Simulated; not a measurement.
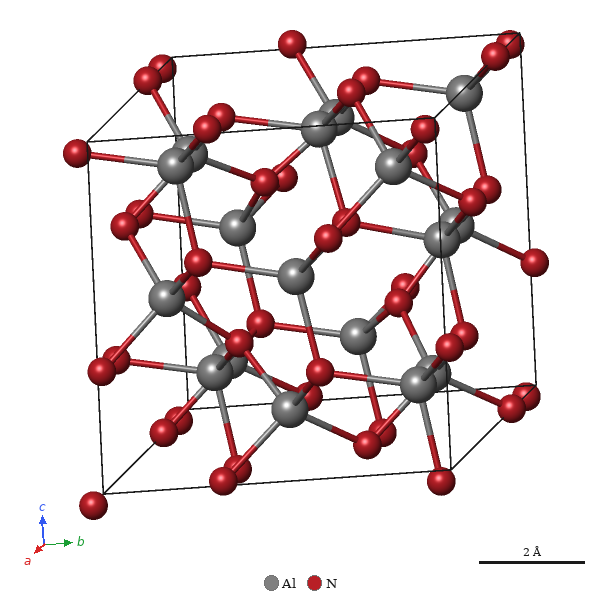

The figure gives a ball-and-stick picture of the atoms, viewed slightly off an axis. The box is the supercell; atoms on or close to its faces, edges and corners are drawn wherever they repeat. The host is AlN, in a cell of 36 sites, and the cell is neutral.

### Name the defect and give its surroundings.

An aluminium vacancy. Around the empty site lie four N at about 2.1 Å.

The numbers come from an electronic-structure code, DFT PBEsol, scalar-relativistic, plane waves, PAW, using a plane-wave cutoff of 420 eV, a 2×2×2 k-point grid, Gaussian smearing of 0.02 eV, collinear spins.

### Does the defective cell carry a moment?

Yes, a net moment of 3.0 μB per cell in this solution.

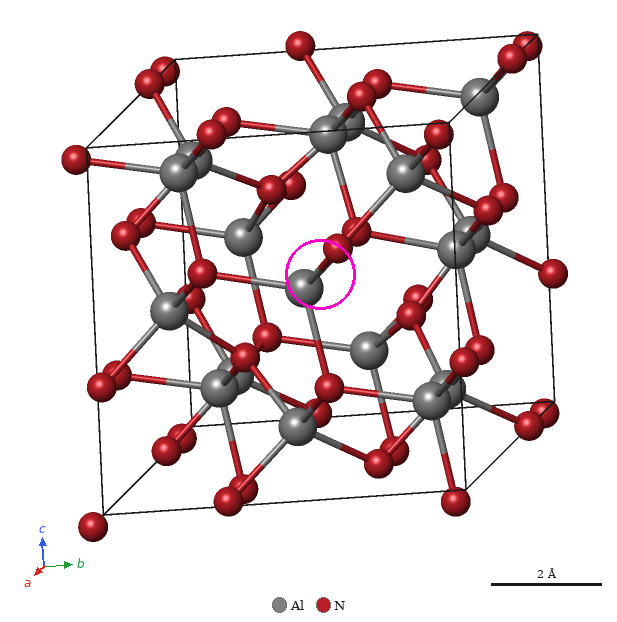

The same cell with a ring at the defect's site.

The atoms were relaxed in the host's cell with DFT PBEsol, scalar-relativistic, plane waves, PAW.

Time and hardware: the PBEsol relaxation behind this (35 atoms in its input) took 16 s (wall time) on 8 threads of Intel Xeon Platinum 8581C (Emerald Rapids), with a peak memory of 1.7 GiB. The machine was shared, and the program was a development build.
